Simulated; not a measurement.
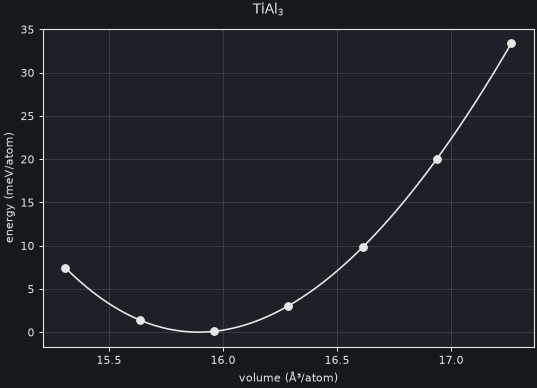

The picture above shows the energy against volume for TiAl₃, space group Pmm2 (No. 25).

Cell as given: a = 2.840 Å, b = 4.681 Å, c = 4.901 Å, α = 90.00°, β = 90.00°, γ = 90.00°; 4 atoms.

Calculation: all-electron LAPW DFT, no spin polarisation; energies at scaled volumes of the given cell, shape and fractions fixed, counted from the fit's minimum, third-order Birch-Murnaghan fit. Level: PBEsol.

- k mesh: 9×6×6
- occupations: Fermi–Dirac
- smearing width: 0.05 eV
- potentials: all electron LAPW, scalar relativistic
- program settings: basis error eV/atom 0.001

Q: How stiff is the solid, and where is its volume at rest?

A: A third-order Birch–Murnaghan fit gives V0 = 15.89 Å³/atom, B0 = 104 GPa and B′ = 4.1.

Limits of the calculation: the atomic fractions, and in a volume scan the shape, are frozen while scaling, which makes layered, chain and framework solids too stiff.

The PBEsol equation of state behind this (4 atoms in its input) took 3.8 min of wall time on 2 threads of Arm Neoverse V2. The host was shared, so the time is rough. The program was a development build.
